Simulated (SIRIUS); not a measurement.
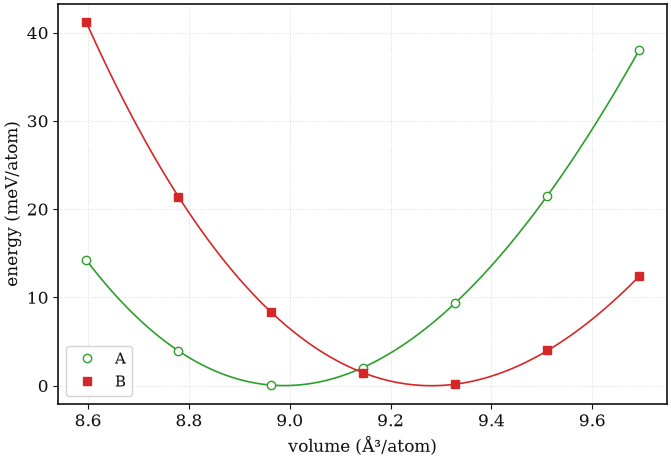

The figure compares two calculations of the energy against volume, each curve from its own zero. The first is for BN, space group R3m (No. 160).

The cell holds 2 atoms.

How it was computed, with SIRIUS 7.12.0: all-electron LAPW DFT, no spin polarisation; energies at scaled volumes of the given cell, shape and fractions fixed, counted from the fit's minimum, third-order Birch-Murnaghan fit. Level: PBE.

k mesh 12×12×12; occupations Fermi–Dirac; smearing width 0.05 eV; potentials all electron FP LAPW; program settings basis apw+lo standard, gk cutoff 5.6 1/bohr, pw cutoff 29 1/bohr.

In the second, the level changes from PBE to LDA.

Which of A and B is the second calculation, and what did the change do?

A. The equilibrium volume falls from 9.28 to 8.99 Å³/atom (−3.1 %) and the bulk modulus rises from 232 to 248 GPa (+6.9 %). As usual, the local density approximation binds more tightly than this gradient-corrected functional.

For both, limits of the calculation: the atomic fractions, and in a volume scan the shape, are frozen while scaling, which makes layered, chain and framework solids too stiff.

V0 and the bulk modulus come from third-order Birch–Murnaghan fits.

Wall times with 2 atoms in the input: LDA equation of state, 16 min on one thread of Intel Xeon Platinum 8488C (Sapphire Rapids); PBE equation of state, 27 min on one thread of Arm Neoverse V2. This isn't a like-for-like benchmark. The hosts were shared with other jobs.
